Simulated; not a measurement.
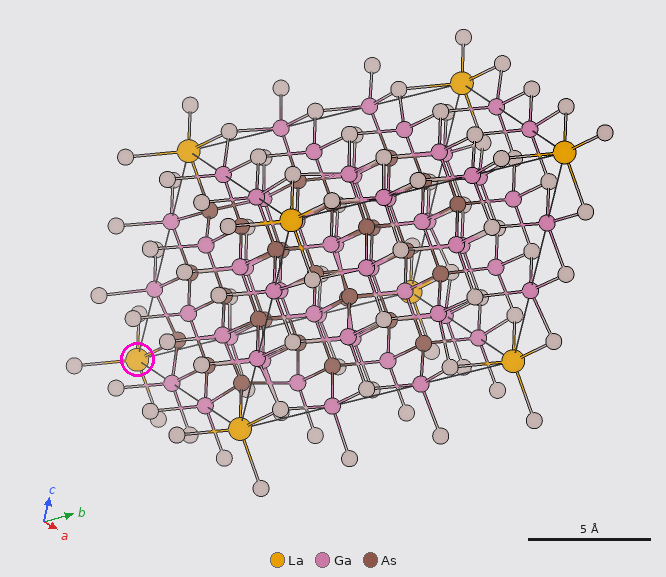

We look at a ball-and-stick model of the crystal slightly off an axis. Lines trace the edges of the simulation cell. The bonded neighbours beyond the faces are included, in fainter colours.

Cell parameters: a = 11.993 Å, b = 11.993 Å, c = 11.993 Å, α = 60.00°, β = 60.00°, γ = 60.00°.

The composition is LaGa$_{26}$As$_{27}$.

Lattice type?

Answer. Face-centred cubic.

Give the element and the coordination of the marked atom.

Answer. It is the only lanthanum atom in the cell, bonded to four As in a tetrahedral arrangement at about 2.8 Å.

What does the coordination shell of Ga look like?

Answer. Each Ga has four As in a tetrahedral arrangement at about 2.4 Å.

In how many dimensions do the bonds extend?

Answer. The bonds build a three-dimensional framework.

State the coordination numbers.

Answer. Coordination numbers from the bonds drawn: As 4.

It goes back to a structure as deposited in the Crystallography Open Database, repeated into a supercell with a point defect put in. The atoms were relaxed in a fixed cell with DFT, PBE, plane-wave PAW, scalar-relativistic.

At this level of theory the run's own cell isn't at rest (compressed, at 5 GPa), so its distances can differ from those at equilibrium, the more so the softer the solid.

Cost: the run behind this (54 atoms in its input) took 4.2 min of wall time on 4 threads of Arm Neoverse V1, with a peak memory of 5.9 GiB. Command: `dft run input.yaml --threads 4 --pin off --max-ram 8192MiB --backend cpu --events-out ev --progress --plain --runs-dir out`. The host was shared, so the time is rough. The program was a development build.
